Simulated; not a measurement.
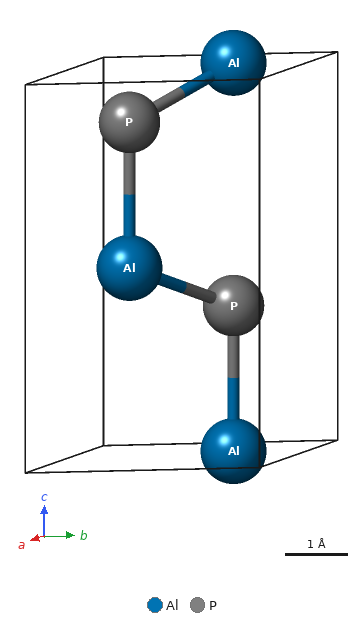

Figure 1. The starting structure (ball-and-stick view of the cell of the calculation, seen slightly off an axis). An atom can appear more than once, as a periodic image. Near neighbours in the periodic cell (some may lie outside the picture): Al has 4 P at 2.37 to 2.38 Å; P has 4 Al at 2.37 to 2.38 Å.

Geometry relaxation, with input and output: AlP

AlP (4 atoms in the cell), computed with DFT PBEsol, scalar-relativistic, plane waves, PAW, no spin polarisation.

The structure derives from a Materials Project entry.

Log:
```
Engine: dft, x86_64-unknown-linux-gnu
Pseudopotentials: kind: paw
Pseudopotential: Al, paw, valence charge 3, recommended cutoff 420 eV (normal), Al.paw
Pseudopotential: P, paw, valence charge 5, recommended cutoff 420 eV (normal), P.paw
Functional definition: PBEsol
  exchange = pbesol_x
  correlation = pbesol_c
Crystal: 4 atoms, lattice volume = 81.974 Å³
Basis set: ecut = 420 eV, 1617 PW (Γ), exchange–correlation on 54×54×90 points (8 copies of the dense FFT grid, shifted against one another)
Bands: 12, of which v1, the nominal top of the filled ones, is band 8 counted from 1 (7 counted from 0)
Symmetry: 12 space group operations
Space group: P63mc (ITA 186), of the structure as read, at distance tolerance 4.3e-5 Å
k-points: 57 of 576 (time reversal used)
Non-local potential: Al, projectors of the file, l = 0: 2, l = 1: 2, l = 2: 1
Non-local potential: P, projectors of the file, l = 0: 2, l = 1: 2, l = 2: 2
PAW form: soft (Blöchl's): semilocal exchange-correlation on the pseudo side does not see the compensation charge
PAW frozen core: Al, regenerated for the run's functional, and the local potential with it (the file was generated under x = pbe(κ = 0.804, μ = 0.2195149727645171), c = pbe(β = 0.06672455060314922))
PAW frozen core: P, regenerated for the run's functional, and the local potential with it (the file was generated under x = pbe(κ = 0.804, μ = 0.2195149727645171), c = pbe(β = 0.06672455060314922))
PAW one-centre angular grid: Al, 110 points (default); XC on 64 Gauss nodes
PAW one-centre angular grid: P, 110 points (default); XC on 64 Gauss nodes
Initial density: superposition of atomic densities (neutral atoms: chi_scale 0, normalization atom), corrected by the library's trained network
Initial wavefunctions: pseudopotential atomic-orbital guess
Functional: x = pbesol(κ = 0.804, μ = 0.12345679012345678), c = pbesol(β = 0.046)
SCF iter   1: F=—  HF=-2531.464179 eV  |F-HF|=—  |Δ(HF+E_count)|=         —  Δρ=3.43e-3  dr2=1.72e-2  ethr=1.77e-3  ⟨swp⟩=7.6  Hψ=5613  notcnv=0
preconditioner: auto → none  [insulator: Δε(μ)=1.774 eV  Ē_g=8.367 eV  σ=0.020 eV  W_gap=1.00  n_scr=10 (ndim 8)  ℏωp=16.4 eV  f_vac=0.000  D(μ)=0.00/eV (n_scr^D=0)  ε∞_Penn≈4.8]
SCF iter   2: F=—  HF=-2531.459269 eV  |F-HF|=—  |Δ(HF+E_count)|=   4.91e-3  Δρ=1.00e-3  dr2=8.14e-4  ethr=1.08e-4  ⟨swp⟩=3.0  Hψ=1849  notcnv=0
SCF iter   3: F=—  HF=-2531.459256 eV  |F-HF|=—  |Δ(HF+E_count)|=   1.28e-5  Δρ=3.95e-4  dr2=1.19e-4  ethr=5.08e-6  ⟨swp⟩=2.2  Hψ=1055  notcnv=0
SCF iter   4: F=—  HF=-2531.459283 eV  |F-HF|=—  |Δ(HF+E_count)|=   2.66e-5  Δρ=5.72e-5  dr2=1.62e-6  ethr=7.47e-7  ⟨swp⟩=2.0  Hψ=1133  notcnv=0
SCF iter   5: F=—  HF=-2531.459256 eV  |F-HF|=—  |Δ(HF+E_count)|=   2.65e-5  Δρ=4.65e-6  dr2=2.96e-8  ethr=1.01e-8  ⟨swp⟩=2.7  Hψ=1165  notcnv=0
SCF iter   6: F=-2531.459256 eV  HF=-2531.459256 eV  |F-HF|=1.35e-10  |Δ(HF+E_count)|=   9.69e-9  Δρ=6.90e-7  dr2=4.06e-10  ethr=1.85e-10  ⟨swp⟩=7.5  Hψ=5062  notcnv=0
SCF 1 converged in 6 iterations: F = -2531.459256 eV  dr2 = 4.06e-10
  greatest PAW one-centre occupation: 0.778 electrons in one spin orbital (limit 2), on the P atom at site 3 (counted from 0), in its partial waves of l = 0
relax step   1: F+E_penalty+E_count = -2531.45925632 eV  Δ(F+E_penalty+E_count) = +0.000e0 eV  max|allowed force component| = 1.744e-4 eV/Å  Δτ_max = 0.0000 Å  P = -0.137 GPa  Ω = 81.974 Å³  (6 SCF iters, dr2 threshold 1.00e-7 eV, accepted)
Crystal: 4 atoms, lattice volume = 81.875 Å³
Initial density: handed on by an earlier stage of this run
Initial wavefunctions: those handed on with the density
iter 1 solved again at ethr=3.91e-8 eV; its pass at ethr=3.10e-3 eV (dr2=6.26e-6 eV) is discarded
SCF iter   1: F=—  HF=-2531.459360 eV  |F-HF|=—  |Δ(HF+E_count)|=         —  Δρ=6.73e-5  dr2=6.13e-6  ethr=3.91e-8  ⟨swp⟩=2.6  Hψ=5480  notcnv=0
preconditioner: auto → none  [insulator: Δε(μ)=1.826 eV  Ē_g=8.399 eV  σ=0.020 eV  W_gap=1.00  n_scr=10 (ndim 8)  ℏωp=16.4 eV  f_vac=0.000  D(μ)=0.00/eV (n_scr^D=0)  ε∞_Penn≈4.8]
SCF iter   2: F=—  HF=-2531.459330 eV  |F-HF|=—  |Δ(HF+E_count)|=   2.99e-5  Δρ=2.31e-5  dr2=4.87e-7  ethr=3.83e-8  ⟨swp⟩=2.8  Hψ=1192  notcnv=0
SCF iter   3: F=-2531.459330 eV  HF=-2531.459330 eV  |F-HF|=1.23e-8  |Δ(HF+E_count)|=   1.52e-7  Δρ=6.14e-6  dr2=3.98e-8  ethr=3.20e-10  ⟨swp⟩=10.8  Hψ=5273  notcnv=0
SCF 2 converged in 3 iterations: F = -2531.459330 eV  dr2 = 3.98e-8
relax step   2: F+E_penalty+E_count = -2531.45932951 eV  Δ(F+E_penalty+E_count) = -7.319e-5 eV  max|allowed force component| = 4.207e-4 eV/Å  Δτ_max = 0.0001 Å  P = -0.031 GPa  Ω = 81.875 Å³  energy of the carried Pulay correction = +2.058e-5 eV  (3 SCF iters, dr2 threshold 5.13e-8 eV, accepted)
Initial wavefunctions: pseudopotential atomic-orbital guess (no wavefunctions were taken with the density)
iter 1 solved again at ethr=4.12e-8 eV; its pass at ethr=3.10e-3 eV (dr2=6.59e-6 eV) is discarded
SCF iter   1: F=—  HF=-2531.459340 eV  |F-HF|=—  |Δ(HF+E_count)|=         —  Δρ=6.23e-6  dr2=4.07e-8  ethr=4.12e-8  ⟨swp⟩=4.4  Hψ=8023  notcnv=0
preconditioner: auto → none  [insulator: Δε(μ)=1.825 eV  Ē_g=8.399 eV  σ=0.020 eV  W_gap=1.00  n_scr=10 (ndim 8)  ℏωp=16.4 eV  f_vac=0.000  D(μ)=0.00/eV (n_scr^D=0)  ε∞_Penn≈4.8]
SCF iter   2: F=—  HF=-2531.459313 eV  |F-HF|=—  |Δ(HF+E_count)|=   2.73e-5  Δρ=3.13e-6  dr2=6.96e-9  ethr=2.54e-10  ⟨swp⟩=2.7  Hψ=1260  notcnv=0
SCF iter   3: F=—  HF=-2531.459313 eV  |F-HF|=—  |Δ(HF+E_count)|=  1.60e-10  Δρ=8.91e-7  dr2=1.10e-9  ethr=4.35e-11  ⟨swp⟩=2.6  Hψ=1118  notcnv=0
SCF iter   4: F=-2531.459313 eV  HF=-2531.459313 eV  |F-HF|=4.09e-12  |Δ(HF+E_count)|=  1.36e-10  Δρ=1.71e-7  dr2=2.24e-11  ethr=1.00e-12  ⟨swp⟩=6.7  Hψ=4653  notcnv=0
SCF 3 converged in 4 iterations: F = -2531.459313 eV  dr2 = 2.24e-11
  greatest PAW one-centre occupation: 0.778 electrons in one spin orbital (limit 2), on the P atom at site 2 (counted from 0), in its partial waves of l = 0
relax step   3: F+E_penalty+E_count = -2531.45931266 eV  Δ(F+E_penalty+E_count) = +1.685e-5 eV  max|allowed force component| = 4.205e-4 eV/Å  Δτ_max = 0.0000 Å  P = -0.032 GPa  Ω = 81.875 Å³  stress off target by 3.19e-2 GPa  SCF on the basis re-selected at this cell (its energy is not comparable with the rows above)  (4 SCF iters)
```

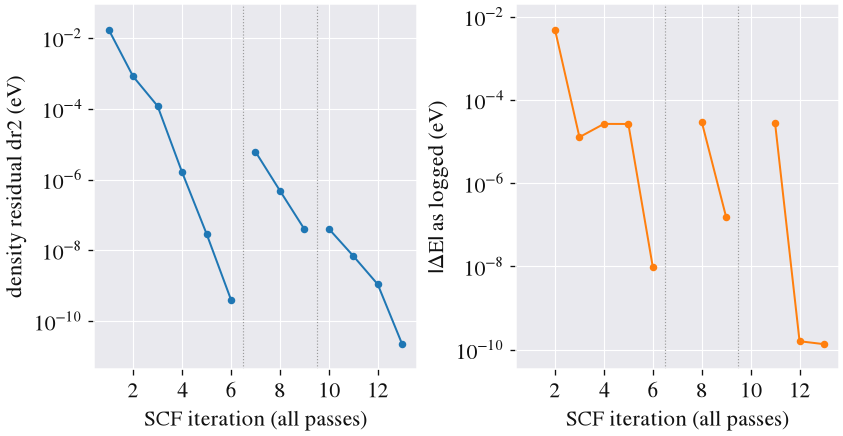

Figure 2. Convergence of the self-consistent field: density residual dr2 and size of the energy change against the SCF iteration. The dotted lines part the SCF passes of the relaxation: geometry steps, rejected trials and re-solves on a re-selected basis. The passes take 6, 3 and 4 iterations.

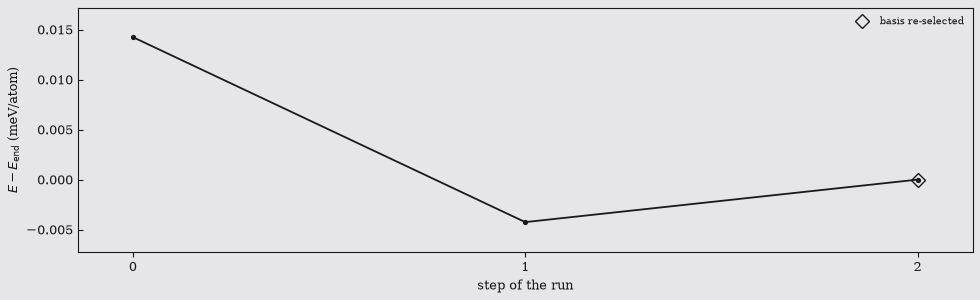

Figure 3. Progress of the relaxation, step by step (the first geometry is step 0 here and step 1 in the log). The atoms keep their places relative to the cell (all moves are under 0.005 Å). Cell: a = b 3.863 → 3.862 Å (0.0 %), c 6.341 → 6.340 Å (0.0 %). Volume −0.1 %. The space group stays P6_3mc (No. 186). After 1 geometry step the energy has fallen by next to nothing (0.0 meV per atom). The largest force component goes from 0.00017 to 0.00042 eV/Å. The pressure goes from −0.14 to −0.03 GPa. A last SCF at the same geometry on a re-selected plane-wave basis shifts the energy by +0.0 meV per atom. (Atoms are counted from 1 in the order of the input.)

```
basis re-selected at this cell: Δ(F+E_penalty+E_count) = +1.685e-5 eV, ΔP = -0.000 GPa vs the last step (what re-selecting the basis moved, of the pressure what is left beyond the Pulay correction that the steps carried, after the strain that the cell walked since its last selection, with what the two solves' SCF thresholds leave and, on support functions, any second-order correction that the steps lacked; it is no measure of the basis error at this ecutwfc). This SCF's stress stands 3.19e-2 GPa from its target on what of the cell is left free (relax.cell.stress_tol is 5.00e-2 GPa) and its largest allowed force component is 4.20e-4 eV/Å (relax.f_tol is 5.00e-3 eV/Å): within both
SCF converged after 4 iterations
Free energy (F): -2531.459313 eV
Harris-Foulkes:  -2531.459313 eV  (|F-HF|=4.09e-12)
Internal energy: -2531.459313 eV  (E = F + TS)
E sigma→0 (E₀):  -2531.459313 eV
Fermi energy:    5.949074 eV
--- Per-component energies (eV) ---
  E_band       = 7.768638
  E_kinetic    = 187.024728
  E_local      = -166.185811  (includes V_loc(G=0)·N_el)
  E_nonlocal   = 89.692496
  E_hartree    = 49.991323
  E_xc         = -200.980222
  E_vxc        = -179.899917  (∫ρ·V_xc dr)
  E_paw        = -2018.118249  (= ΣΔE_a)
  E_vpaw       = -22.845501  (= ΣTr[D̂ρ^β])
  E_aug_tail   = 0.000001  (compensation charges beyond the density's cutoff)
  E_ewald      = -473.014051
  E_core_change = 0.130470  (= ΣΔE_core)
  E_smearing   = -0.000000  (= −TS)
  E_closure    = 0.000000  (closes the sum)
  Σ components = -2531.459313   (vs F -2531.459313, Δ=0.00e0)
--- Forces (eV/Å), atoms counted from 1 ---
  atom   1  Al    -0.00000000     0.00000000    -0.00042143
  atom   2  Al    -0.00000000     0.00000000    -0.00042143
  atom   3  P      0.00000000     0.00000000     0.00041957
  atom   4  P     -0.00000000     0.00000000     0.00041957
  max |Σ_I F_I| component: 3.73e-6 eV/Å
--- Stress (GPa, compression-positive) ---
       -0.031898       0.000000       0.000000
        0.000000      -0.031898       0.000000
        0.000000       0.000000      -0.030710
  P = ⅓ Tr σ = -0.0315 GPa (-0.315 kbar)
--- Band table (eV; the first three rows and the last of 57) ---
  k-point 0: bands = ["-6.5656", "-4.8816", "-0.6294", "4.1031", "4.1031", "4.9204", "5.0365", "5.0365", "7.3635", "8.2050", "9.2161", "9.2161"]
  k-point 1: bands = ["-6.3930", "-5.2531", "0.0822", "3.6745", "4.2186", "4.2186", "4.8737", "4.8737", "7.5794", "8.8680", "9.3217", "9.3217"]
  k-point 2: bands = ["-5.9071", "-5.9071", "1.7213", "1.7213", "4.5231", "4.5231", "4.5231", "4.5231", "8.1857", "8.1857", "9.7243", "9.7243"]
  k-point 56: bands = ["-4.3497", "-4.3497", "-0.2473", "-0.2473", "1.5362", "1.5362", "3.7953", "3.7953", "8.0495", "8.0495", "9.6331", "9.6331"]
--- Relaxed structure (2 steps of the walk, 2 accepted, 1 SCFs on fresh bases) ---
  F+E_penalty+E_count = -2531.45931266 eV   max|allowed force component| = 4.205e-4 eV/Å   (the final SCF, on the basis selected at the relaxed cell)
  cell:  # Å, volume = 81.8745 Å³
    - [3.861687288360963, 2.8854131428564756e-11, 3.568502432849436e-36]
    - [-1.9308436442054697, 3.34431929317761, -4.874664976785085e-36]
    - [5.8572683107685304e-36, 5.8572683107685304e-36, 6.339630351160834]
  atoms:
    - { symbol: Al, position: [0.3333333333333333, 0.6666666666666666, 8.688082609982792e-5] }
    - { symbol: Al, position: [0.6666666666666666, 0.33333333333333337, 0.5000868808261] }
    - { symbol: P, position: [0.3333333333333333, 0.6666666666666666, 0.3749131191739002] }
    - { symbol: P, position: [0.6666666666666666, 0.33333333333333337, 0.8749131191739002] }
```

Trajectory as extended XYZ (Å, eV, eV/Å), 3 frames, from step=1 to step=3:
```
4
Lattice="3.8635 0.0000 0.0000 -1.9317 3.3459 0.0000 0.0000 0.0000 6.3414" Properties=species:S:1:pos:R:3:forces:R:3 step=1 energy=-2531.45926 pressure_GPa=-0.14
Al    0.0000    2.2306    0.0004    0.0000   0.0000  -0.0002
Al    1.9317    1.1153    3.1712    0.0000   0.0000  -0.0002
P     0.0000    2.2306    2.3776    0.0000   0.0000   0.0002
P     1.9317    1.1153    5.5483    0.0000   0.0000   0.0002
4
Lattice="3.8617 0.0000 0.0000 -1.9308 3.3443 0.0000 0.0000 0.0000 6.3396" Properties=species:S:1:pos:R:3:forces:R:3 step=2 energy=-2531.45933 pressure_GPa=-0.03
Al    0.0000    2.2295    0.0006    0.0000   0.0000  -0.0004
Al    1.9308    1.1148    3.1704    0.0000   0.0000  -0.0004
P     0.0000    2.2295    2.3768    0.0000   0.0000   0.0004
P     1.9308    1.1148    5.5466    0.0000   0.0000   0.0004
4
Lattice="3.8617 0.0000 0.0000 -1.9308 3.3443 0.0000 0.0000 0.0000 6.3396" Properties=species:S:1:pos:R:3:forces:R:3 step=3 energy=-2531.45931 pressure_GPa=-0.03
Al    0.0000    2.2295    0.0006    0.0000   0.0000  -0.0004
Al    1.9308    1.1148    3.1704    0.0000   0.0000  -0.0004
P     0.0000    2.2295    2.3768    0.0000   0.0000   0.0004
P     1.9308    1.1148    5.5466    0.0000   0.0000   0.0004
```

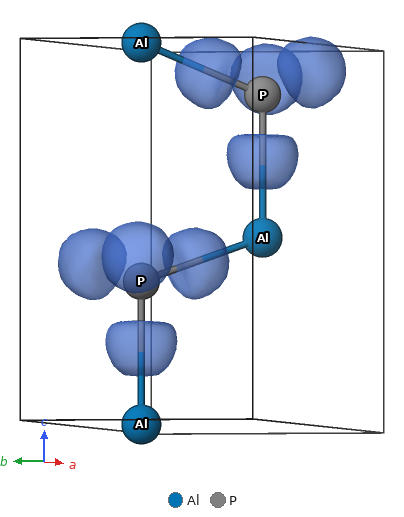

Figure 4. Isosurface of the electron localisation function at 0.85 (blue), seen at an oblique angle. Core shells and regions of very low density are left out. Sticks mark near contacts. The outline is the cell set on symmetry axes. The ELF exceeds this value in eight regions between bonded Al–P atoms (shared pairs), counted in one cell of 4 atoms.  Values along some short contacts: Al–P (2.37 Å): the ELF peaks at about 0.95 between the atoms (a shared electron pair). The fields are those of the smooth PAW valence density.

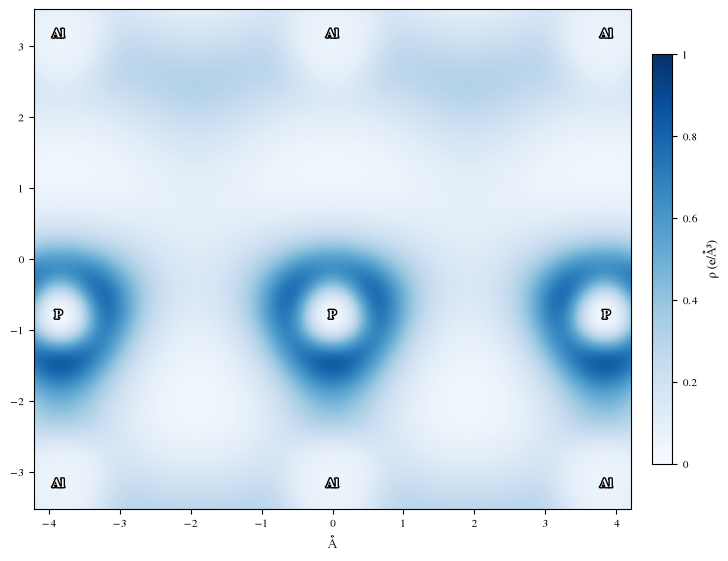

Figure 5. Valence charge density (pseudo) on the (100) plane of the conventional cell. Al–P (2.38 Å): ρ is about 0.51 e/Å³ halfway. Away from the nuclei the density in this plane falls to 0.04 e/Å³ at its lowest.

The run was set up as follows.

Input:
```yaml
crystal:
  lattice:
    - [3.8634827889, 0.0, 0.0]
    - [-1.9317413945, 3.3458742423, 0.0]
    - [0.0, 0.0, 6.34144315]
  atoms:
    - { symbol: Al, position: [0.33333333, 0.66666667, 6.9e-05] }
    - { symbol: Al, position: [0.66666667, 0.33333333, 0.500069] }
    - { symbol: P, position: [0.33333333, 0.66666667, 0.374931] }
    - { symbol: P, position: [0.66666667, 0.33333333, 0.874931] }
basis:
  ecutwfc: 420
kpoints:
  mp_grid: { grid: [12, 12, 4] }
hamiltonian:
  xc: pbesol
scf:
  occupations: { method: gaussian, width: 0.02 }
output:
  forces: true
  stress: true
  eigenvalues: true
  write_density: true
  write_potential: true
  elf: true
  volumetric_format: npy
relax:
  adjacent_minimum: "off"
  f_tol: 0.005
  max_steps: 80
  cell: { stress_tol: 0.05 }
```

Launched with:
```bash
dft run input.yaml --threads 4 --pin off --max-ram 8192MiB --backend cpu --events-out ev --progress --plain --runs-dir out
```

Results in brief:

| quantity | value |
| --- | --- |
| outcome | converged |
| space group (tolerance 0.01 Å) | P6₃mc (186) |
| electrons treated | 16 |
| free energy | −2531.4593 eV |
| Fermi energy | 5.949 eV |
| gap on the k-point mesh | 1.83 eV |
| pressure | −0.03 GPa |
| final volume | 81.87 Å³ |
| largest force (length of the vector) at the end | under 0.001 eV/Å |
| final cell | a = 3.862 Å, b = 3.862 Å, c = 6.340 Å, α = 90.00°, β = 90.00°, γ = 120.00° |
| hardware | 4 threads of INTEL XEON PLATINUM @ 2.10GHz (Emerald Rapids), 24 GiB of memory available, shared host |
| wall time | 4.2 s (CPU time 15 s) |
| peak memory | 0.48 GiB |
